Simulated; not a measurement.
# WO3: single-point calculation

The run: single-point calculation of WO3 (P6/mmm, 12 atoms in the cell). Method and program: DFT LDA, scalar-relativistic, plane waves, PAW, PAW set soft_1, no spin polarisation.

The structure derives from an entry of the Crystallography Open Database. Figures and captions count atoms from 1; the log counts them from 0 in places.

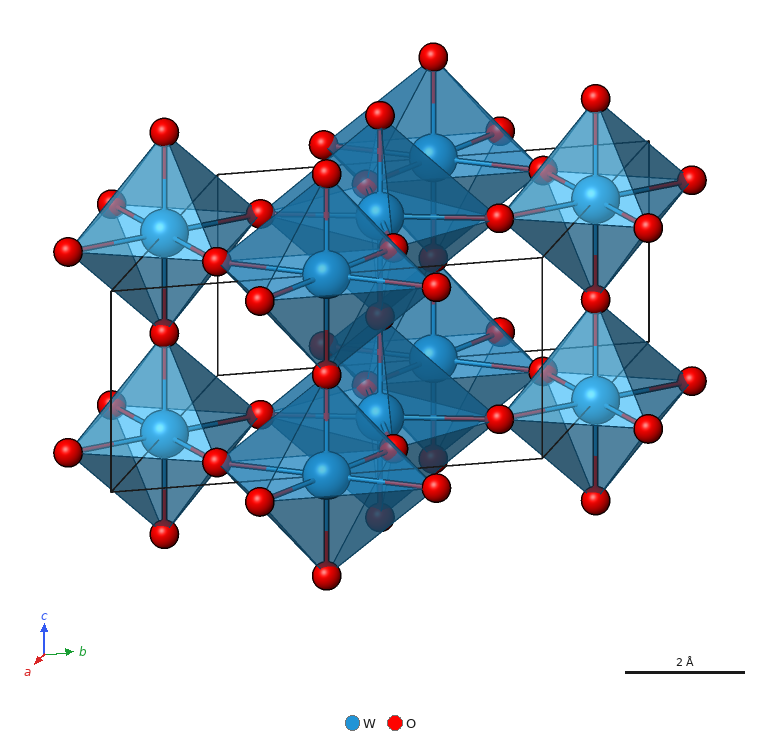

Figure 1. The structure as given in the input (polyhedral view of the cell of the calculation, seen slightly off an axis; polyhedra are completed across the faces of the cell).

**Input file**
```yaml
crystal:
  lattice:
    - [7.6023048707, 0.0, 0.0]
    - [-3.8011524354, 6.5837891454, 0.0]
    - [0.0, 0.0, 3.52746946]
  atoms:
    - { symbol: W, position: [0.5, 0.0, 0.0] }
    - { symbol: W, position: [0.5, 0.5, 0.0] }
    - { symbol: W, position: [0.0, 0.5, 0.0] }
    - { symbol: O, position: [0.5, 0.0, 0.5] }
    - { symbol: O, position: [0.5, 0.5, 0.5] }
    - { symbol: O, position: [0.0, 0.5, 0.5] }
    - { symbol: O, position: [0.1968962285, 0.3937924571, 0.0] }
    - { symbol: O, position: [0.8031037715, 0.1968962285, 0.0] }
    - { symbol: O, position: [0.6062075429, 0.8031037715, 0.0] }
    - { symbol: O, position: [0.8031037715, 0.6062075429, 0.0] }
    - { symbol: O, position: [0.1968962285, 0.8031037715, 0.0] }
    - { symbol: O, position: [0.3937924571, 0.1968962285, 0.0] }
basis:
  ecutwfc: 520.0
kpoints:
  mp_grid: { grid: [6, 6, 8] }
hamiltonian:
  xc: lda
  pseudopotentials: { kind: paw, paw: { folder: soft_1 } }
scf:
  occupations: { method: gaussian, width: 0.05 }
output:
  forces: true
  stress: true
  eigenvalues: true
  write_density: true
  write_potential: true
  elf: true
  volumetric_format: npy
```

Run on 4 threads of Arm Neoverse V1, 24 GiB of memory available, shared host.

Launch command:
```bash
dft run input.yaml --threads 4 --pin off --max-ram 8192MiB --backend cpu --events-out ev --progress --plain --runs-dir out
```

**The program's output**
```
Warning: [file] the record states the generating functional pbe (its physics header spells it `PBE`), which answers neither for hamiltonian.xc's functional nor for the lda family's — results may be inconsistent (PPs are generated against a specific XC)
Warning: [file] the record states the generating functional pbe (its physics header spells it `PBE`), which answers neither for hamiltonian.xc's functional nor for the lda family's — results may be inconsistent (PPs are generated against a specific XC)
Engine: dft, aarch64-unknown-linux-gnu
Pseudopotentials: kind: paw
Pseudopotential: W, paw, valence charge 14, recommended cutoff 420 eV (normal), [file]
Pseudopotential: O, paw, valence charge 6, recommended cutoff 420 eV (normal), [file]
Functional definition: SPW92
  exchange = slater_x
  correlation = pw_c
Crystal: 12 atoms, lattice volume = 176.557 Å³
Basis set: ecut = 520 eV, 4759 PW (Γ)
Bands: 60, of which v1, the nominal top of the filled ones, is band 48 counted from 1 (47 counted from 0)
Symmetry: 24 space group operations
Space group: P6/mmm (ITA 191), of the structure as read, at distance tolerance 5.6e-5 Å
k-points: 35 of 288
Non-local potential: W, projectors of the file, l = 0: 3, l = 1: 2, l = 2: 2, l = 3: 1
Non-local potential: O, projectors of the file, l = 0: 2, l = 1: 2, l = 2: 1
PAW form: soft (Blöchl's): semilocal exchange-correlation on the pseudo side does not see the compensation charge
PAW frozen core: W, regenerated for the run's functional, and the local potential with it (the file was generated under x = pbe(κ = 0.804, μ = 0.2195149727645171), c = pbe(β = 0.06672455060314922))
PAW frozen core: O, regenerated for the run's functional, and the local potential with it (the file was generated under x = pbe(κ = 0.804, μ = 0.2195149727645171), c = pbe(β = 0.06672455060314922))
PAW one-centre angular grid: W, 590 points (default); XC on 64 Gauss nodes
PAW one-centre angular grid: O, 110 points (default); XC on 64 Gauss nodes
Initial density: superposition of atomic densities (chi_scale 0.1, normalization cell, long waves kept (reshape's long-wave potential 0.15 eV rms))
Initial wavefunctions: pseudopotential atomic-orbital guess
Functional: x = slater, c = lda
SCF iter   1: F=—  HF=-35392.127868 eV  |F-HF|=—  |Δ(HF+E_count)|=         —  Δρ=1.14e-1  dr2=2.30e1  ethr=3.10e-3  ⟨swp⟩=5.8  Hψ=7429  notcnv=0  defer=10
preconditioner: auto → Resta (q_TF=auto, 2.465 Å⁻¹)  ε∞=5.0  [insulator: Δε(μ)=2.189 eV  Ē_g=11.796 eV  σ=0.050 eV  W_gap=1.00  n_scr=44 (ndim 8)  ℏωp=23.7 eV  f_vac=0.163  D(μ)=0.00/eV (n_scr^D=0)  ε∞_Penn≈5.0]
SCF iter   2: F=—  HF=-35388.068867 eV  |F-HF|=—  |Δ(HF+E_count)|=    4.06e0  Δρ=6.28e-2  dr2=5.31e0  ethr=3.10e-3  ⟨swp⟩=3.0  Hψ=4849  notcnv=0  defer=108
preconditioner: auto → LDOS  [metal: Δε(μ)=0.022 eV  Ē_g=10.420 eV  σ=0.050 eV  W_gap=0.24  n_scr=44 (ndim 8)  ℏωp=23.7 eV  f_vac=0.176  D(μ)=4.00/eV (n_scr^D=32)  β→1.0]
SCF iter   3: F=—  HF=-35387.259189 eV  |F-HF|=—  |Δ(HF+E_count)|=   8.10e-1  Δρ=1.59e-2  dr2=5.14e-1  ethr=3.10e-3  ⟨swp⟩=2.1  Hψ=3613  notcnv=0  defer=108
SCF iter   4: F=—  HF=-35387.175701 eV  |F-HF|=—  |Δ(HF+E_count)|=   8.35e-2  Δρ=4.38e-3  dr2=4.91e-2  ethr=5.36e-4  ⟨swp⟩=2.0  Hψ=3194  notcnv=0  defer=108
SCF iter   5: F=—  HF=-35387.164952 eV  |F-HF|=—  |Δ(HF+E_count)|=   1.07e-2  Δρ=1.01e-3  dr2=3.21e-3  ethr=5.12e-5  ⟨swp⟩=2.0  Hψ=3127  notcnv=0  defer=108
SCF iter   6: F=—  HF=-35387.164330 eV  |F-HF|=—  |Δ(HF+E_count)|=   6.22e-4  Δρ=3.15e-4  dr2=1.50e-4  ethr=3.34e-6  ⟨swp⟩=2.5  Hψ=3629  notcnv=0  defer=108
SCF iter   7: F=—  HF=-35387.164300 eV  |F-HF|=—  |Δ(HF+E_count)|=   2.98e-5  Δρ=4.31e-5  dr2=2.31e-6  ethr=1.56e-7  ⟨swp⟩=2.1  Hψ=3064  notcnv=0  defer=108
SCF iter   8: F=—  HF=-35387.164127 eV  |F-HF|=—  |Δ(HF+E_count)|=   1.74e-4  Δρ=1.03e-5  dr2=1.65e-7  ethr=2.41e-9  ⟨swp⟩=2.0  Hψ=3531  notcnv=0  defer=108
SCF iter   9: F=-35387.164126 eV  HF=-35387.164126 eV  |F-HF|=2.09e-8  |Δ(HF+E_count)|=   4.85e-8  Δρ=3.21e-6  dr2=2.29e-8  ethr=1.04e-10  ⟨swp⟩=15.8  Hψ=14566  notcnv=0
SCF 1 converged in 9 iterations: F = -35387.164126 eV  dr2 = 2.29e-8
  greatest PAW one-centre occupation: 0.999 electrons in one spin orbital (limit 2), on the W atom at site 2 (counted from 0), in its partial waves of l = 0
```

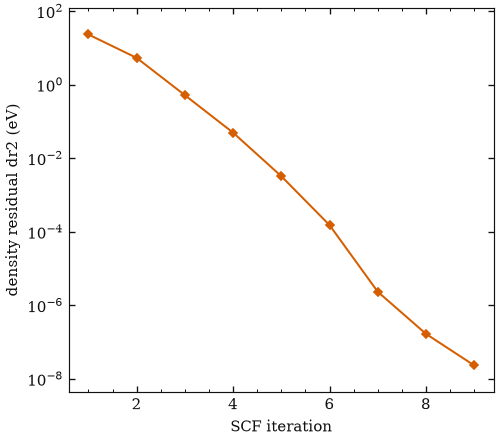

Figure 2. Convergence of the self-consistent field: density residual dr2 against the SCF iteration. The residual falls at every step.

```
SCF converged after 9 iterations
Free energy (F): -35387.164126 eV
Harris-Foulkes:  -35387.164126 eV  (|F-HF|=2.09e-8)
Internal energy: -35387.164126 eV  (E = F + TS)
E sigma→0 (E₀):  -35387.164126 eV
Fermi energy:    4.836133 eV
--- Per-component energies (eV) ---
  E_band       = -1178.143180
  E_kinetic    = 2738.739405
  E_local      = -9373.546606  (includes V_loc(G=0)·N_el)
  E_nonlocal   = 433.459070
  E_hartree    = 3704.001904
  E_xc         = -1414.140140
  E_vxc        = -1486.686210  (∫ρ·V_xc dr)
  E_paw        = -26336.416755  (= ΣΔE_a)
  E_vpaw       = -898.107613  (= ΣTr[D̂ρ^β])
  E_aug_tail   = 0.002137  (compensation charges beyond the density's cutoff)
  E_ewald      = -5140.985182
  E_core_change = 1.722041  (= ΣΔE_core)
  E_smearing   = -0.000000  (= −TS)
  E_closure    = -0.000000  (closes the sum)
  Σ components = -35387.164126   (vs F -35387.164126, Δ=0.00e0)
--- Forces (eV/Å), atoms counted from 1 ---
  atom   1  W      0.00000000     0.00000000     0.00000000
  atom   2  W     -0.00000000     0.00000000     0.00000000
  atom   3  W      0.00000000     0.00000000     0.00000000
  atom   4  O      0.00000000     0.00000000     0.00000000
  atom   5  O     -0.00000000    -0.00000000     0.00000000
  atom   6  O      0.00000000     0.00000000     0.00000000
  atom   7  O     -0.00000000     3.34225500     0.00000000
  atom   8  O     -2.89447774     1.67112750     0.00000000
  atom   9  O     -2.89447774    -1.67112750     0.00000000
  atom  10  O      0.00000000    -3.34225500     0.00000000
  atom  11  O      2.89447774    -1.67112750     0.00000000
  atom  12  O      2.89447774     1.67112750     0.00000000
  max |Σ_I F_I| component: 1.55e-15 eV/Å
--- Stress (GPa, compression-positive) ---
      -28.676725       0.000000       0.000000
        0.000000     -28.676725       0.000000
        0.000000       0.000000      49.689900
  P = ⅓ Tr σ = -2.5545 GPa (-25.545 kbar)
--- Band table (eV; the first three rows and the last of 35) ---
  k-point 0: bands = ["-70.1546", "-70.1538", "-70.1538", "-34.7169", "-34.7133", "-34.7133", "-34.2482", "-34.2436", "-34.2436", "-34.2010", "-34.1848", "-34.1848", "-14.8098", "-14.7342", "-14.7342", "-12.2561", "-11.7949", "-11.7949", "-11.0835", "-11.0835", "-10.8374", "-1.2183", "-1.2183", "-0.4735", "0.2076", "0.9398", "1.0125", "1.2965", "1.2965", "1.5616", "1.5616", "2.0148", "2.0387", "2.0387", "2.2767", "2.2879", "2.2879", "2.9319", "2.9319", "2.9499", "3.0753", "3.0753", "3.7794", "3.9276", "4.0338", "4.0338", "4.1903", "4.1903", "5.1078", "5.1917", "5.1917", "6.3162", "6.3162", "7.5323", "7.5694", "7.9682", "7.9682", "9.9342", "10.6219", "10.6219"]
  k-point 1: bands = ["-70.1548", "-70.1540", "-70.1540", "-34.7430", "-34.7393", "-34.7393", "-34.2462", "-34.2416", "-34.2416", "-34.1992", "-34.1830", "-34.1830", "-14.5053", "-14.4278", "-14.4278", "-12.2446", "-11.7860", "-11.7860", "-11.0716", "-11.0716", "-10.8261", "-1.2191", "-1.2191", "-0.4670", "0.1952", "0.2292", "0.4301", "0.4301", "0.7010", "0.9243", "0.9243", "1.0556", "1.2192", "1.2192", "2.5265", "2.8515", "2.8515", "2.9399", "2.9740", "2.9740", "3.1546", "3.1546", "3.6225", "3.9231", "4.0220", "4.0220", "4.0542", "4.0542", "6.0424", "6.0805", "6.0805", "6.3283", "6.3283", "7.6095", "7.7620", "8.1732", "8.1732", "10.3078", "10.7290", "10.7290"]
  k-point 2: bands = ["-70.1553", "-70.1545", "-70.1545", "-34.8051", "-34.8011", "-34.8011", "-34.2414", "-34.2370", "-34.2370", "-34.1947", "-34.1785", "-34.1785", "-13.6738", "-13.5890", "-13.5890", "-12.2155", "-11.7647", "-11.7647", "-11.0425", "-11.0425", "-10.7983", "-1.4205", "-1.4205", "-1.1567", "-0.8206", "-0.8064", "-0.8064", "-0.6575", "-0.6575", "-0.4510", "0.1085", "0.1846", "0.1846", "0.3314", "2.1836", "2.7189", "2.7189", "3.0142", "3.0142", "3.1705", "3.3795", "3.7918", "3.7918", "3.9232", "3.9232", "4.1464", "4.1464", "4.3166", "6.3569", "6.3569", "7.6755", "7.6990", "7.7085", "7.7085", "8.5656", "8.9065", "8.9065", "10.8497", "10.8497", "11.0096"]
  k-point 34: bands = ["-70.1555", "-70.1555", "-70.1551", "-34.8888", "-34.8888", "-34.8866", "-34.2206", "-34.2175", "-34.2175", "-34.1954", "-34.1954", "-34.1819", "-11.9741", "-11.9741", "-11.9479", "-11.8433", "-11.8433", "-11.4017", "-11.3928", "-11.0800", "-11.0800", "-4.2101", "-4.2101", "-4.2067", "-1.4457", "-1.4283", "-1.4283", "-0.9610", "-0.9610", "-0.8499", "-0.4899", "-0.0787", "-0.0787", "1.1858", "1.1858", "1.5547", "1.5547", "2.0154", "2.4197", "3.4021", "3.4021", "3.9666", "4.0972", "4.1749", "4.1749", "4.2635", "4.3429", "4.3429", "6.8681", "7.6266", "7.6266", "9.8937", "9.8937", "9.9380", "10.2284", "10.2284", "10.2689", "11.4123", "11.6340", "11.6340"]
```

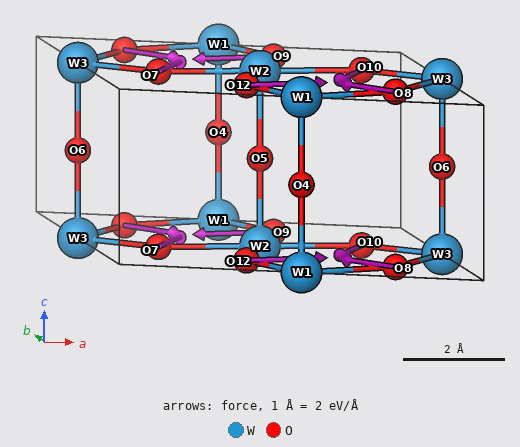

Figure 3. Forces on the atoms as pink arrows (ball-and-stick view of the cell of the calculation, seen slightly off an axis; atoms are numbered from 1 in the order of the input). The largest act on O7, O8, O9, O10, O11, O12 (3.34 eV/Å). The geometry is not a stationary point of this energy.

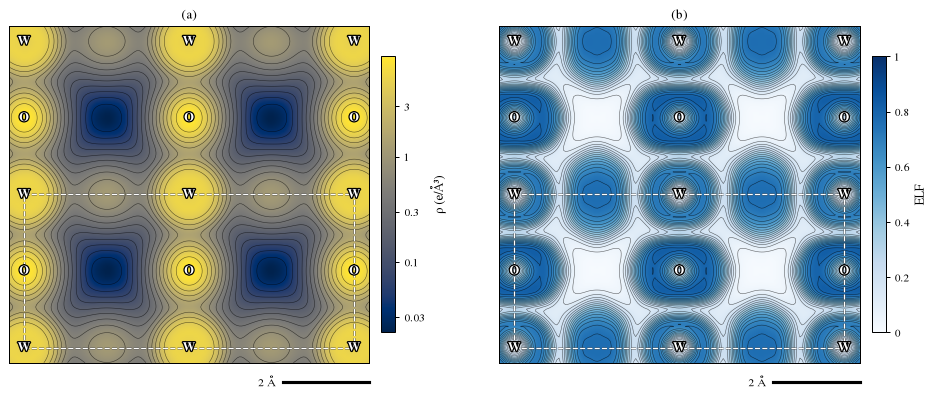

Figure 4. (a) valence charge density (pseudo); (b) ELF on the (100) plane of the conventional cell. Atoms in the plane: W and O. W–O (1.76 Å): ρ is about 1.5 e/Å³ halfway; the ELF peaks at about 0.80 in the valence shell of O, 0.5 Å from its nucleus, and drops to about 0.30 between the two atoms. Away from the nuclei the density in this plane falls to 0.02 e/Å³ at its lowest. The strong features right at W lie inside the PAW spheres (semicore, d or f shells) and say nothing about bonding. Core electrons are frozen (PAW), so the fields are smoothed inside the atomic spheres.

**Key numbers**

```csv
quantity,value
outcome,converged
space group (tolerance 0.01 Å),P6/mmm (191)
electrons treated,96
free energy,−35387.1641 eV
Fermi energy,4.836 eV
gap on the k-point mesh,0.54 eV
pressure,−2.55 GPa
largest force (length of the vector),3.342 eV/Å
wall time,12 s (CPU time 46 s)
peak memory,0.81 GiB
```

The program warns: the PAW datasets were made with another functional. Spin–orbit coupling is left out, which matters for W.
